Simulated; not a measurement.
# YbSi: what the fields show

```
CELL_PARAMETERS angstrom
4.62976 0.00000 0.00000
0.00000 10.82648 0.00000
0.00000 0.00000 3.95811
ATOMIC_POSITIONS crystal
Yb 0.00000 0.13826 0.25000
Yb 0.50000 0.63826 0.25000
Yb 0.00000 0.86174 0.75000
Yb 0.50000 0.36174 0.75000
Si 0.00000 0.43065 0.25000
Si 0.50000 0.93065 0.25000
Si 0.00000 0.56935 0.75000
Si 0.50000 0.06935 0.75000
```

Space group Cmcm; a cell that goes back to a database of computed crystals (as listed there, or changed since), not necessarily the ambient phase; computed pressure about −6 GPa in this cell; no Hubbard U on the f states and no spin–orbit coupling; the program warned that a starting moment wasn't kept; spin-polarised, but the moments vanished.

Level of theory: Kohn-Sham DFT of a periodic cell, PBE, built-in PAW.

The density is the valence pseudo-density of a PAW calculation; it isn't the true density close to the nuclei.

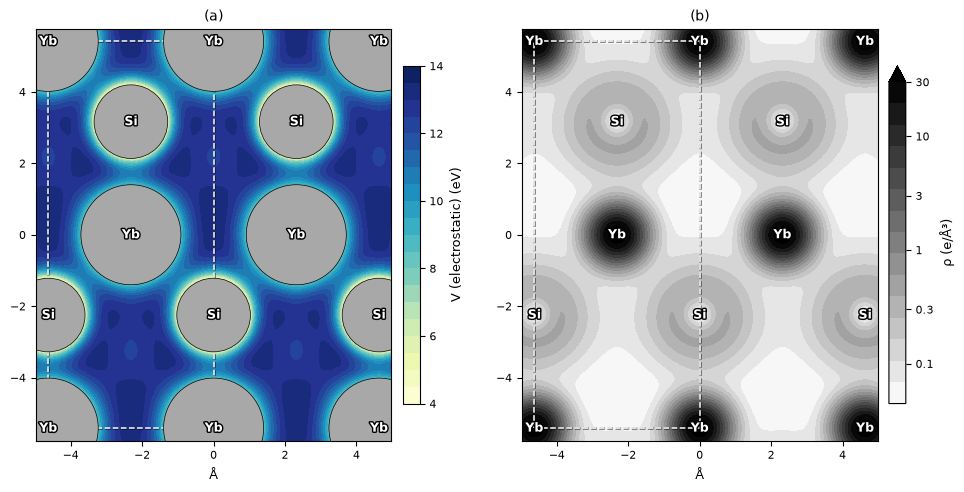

Figure 1. (a) electrostatic potential (local pseudopotential plus Hartree) felt by an electron; (b) valence pseudo-density on the (001) plane of the conventional cell. Grey discs cover the atomic cores in the potential map.

What does the map show?

Answer.
- The section cuts through Yb and Si sites.
- Yb–Si (3.17 Å): the density is about 0.16 e/Å³ at the midpoint.
- Yb–Si (3.23 Å): ρ is about 0.14 e/Å³ halfway.
- Between the atoms the lowest density in this plane is 0.04 e/Å³.
- Outside the cores the potential energy rises away from the atoms and is highest about 2.3 Å from the nearest atoms; its zero is arbitrary.

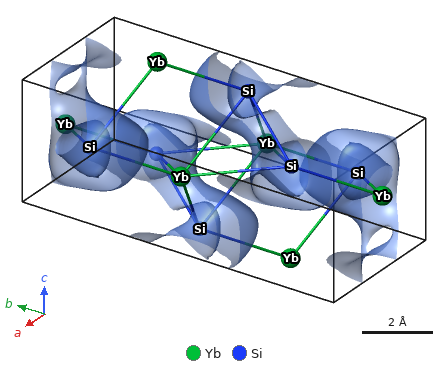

Figure 2. Isosurface of the electron localisation function at 0.65 (blue), seen at an oblique angle. Core shells and regions of very low density are left out. Sticks mark near contacts.

What do the ELF domains correspond to?

Answer. The ELF exceeds this value in channels that run through the cell in one direction, counted in one cell of 8 atoms. Any copies at cell faces, edges or corners count once. Along the contacts the grid gives the following. Si–Si (2.48 Å): the ELF peaks at about 0.80 between the atoms. Yb–Si (3.14 Å): the ELF peaks at about 0.80 in the valence shell of Si, 1.0 Å from its nucleus, and drops to about 0.10 between the two atoms.

Does the calculation give a band gap?

Answer. It is gapless in this calculation (a metal or semimetal).

Timing: the PBE single point behind this (4 atoms in its input) took 20 s of wall time on 2 threads of AMD EPYC 7B13 (Zen 3), with a peak memory of 0.67 GiB. Command: `dft run input.yaml --threads 2 --pin off --max-ram 5120MiB --backend cpu --events-out ev --progress --plain --runs-dir out`. The host was shared, so the time is rough. The program was a development build.
